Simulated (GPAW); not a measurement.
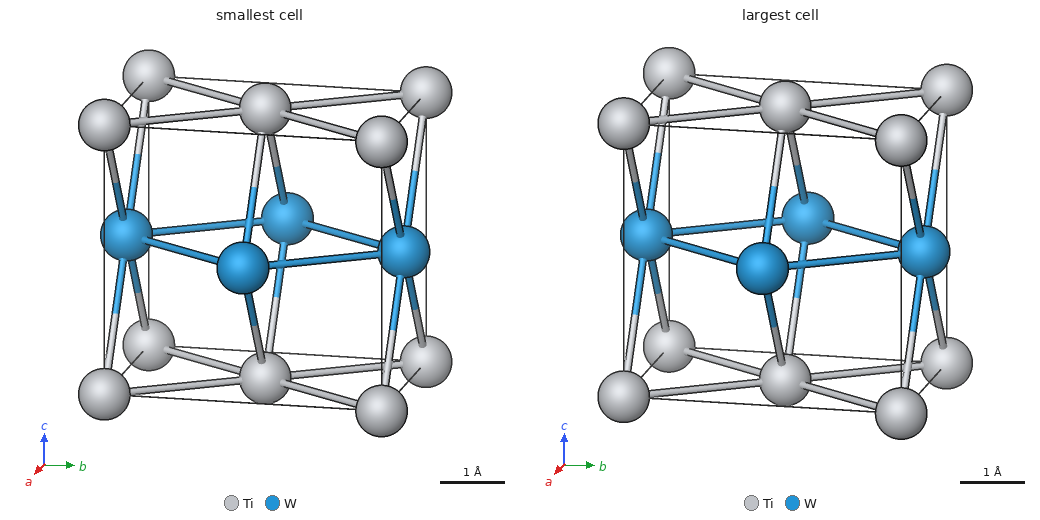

TiW, space group Cmmm (No. 65), relaxed (cell and atoms, zero pressure) with five choices of dispersion term on top of PBEsol; the smallest and the largest of the relaxed conventional cells are drawn to one scale (sticks follow a distance rule). The start was a structure listed in the Materials Project. It needn't be the stable form of this composition.

Alike in all runs: GPAW 26.7.0; functional PBEsol; potentials PAW data sets generated in the run's folder for this functional; cutoff 600 eV; k mesh 7 × 7 × 5 on the run's cell of 2 atoms; occupations fermi-dirac, width 0.05 eV; no spin polarisation; no spin-orbit coupling. All runs are metallic.

```tsv
level	volume (Å³/atom)	a (Å)	b (Å)	c (Å)
D4	15.44	3.116	4.480	4.424
none	15.64	3.139	4.481	4.447
D3(BJ)-ATM	15.18	3.084	4.478	4.396
D3	15.20	3.102	4.463	4.391
D3(BJ)	?	?	?	?
```

### What does D3(BJ) give?

Volume 15.07 Å³/atom; a 3.072 Å; b 4.477 Å; c 4.382 Å. That is the smallest volume of all.

### Order the levels by the relaxed volume, smallest first.

D3(BJ) (15.07 Å³/atom), D3(BJ)-ATM (15.18 Å³/atom), D3 (15.20 Å³/atom), D4 (15.44 Å³/atom), none (15.64 Å³/atom). Rows within a few tenths of a per cent can't be told apart.

Caveat: later steps reuse the first step's grids; pairwise dispersion terms can overbind metals strongly; spin-orbit coupling is left out, which matters for W, if less for volumes and forces than for levels.

Time and hardware: 5 timed runs behind this (inputs of 2 atoms) took 88 s to 2.2 min of wall time each (median 2.1 min), on one thread of Arm Neoverse V2. Among them: PBEsol cell relaxation, 88 s; PBEsol+D4 cell relaxation, 2 min; PBEsol+D3 cell relaxation, 2.1 min; PBEsol+D3(BJ) cell relaxation, 2.1 min. The times give a sense of scale, and aren't a controlled comparison. The hosts were shared with other jobs, which can slow a run.
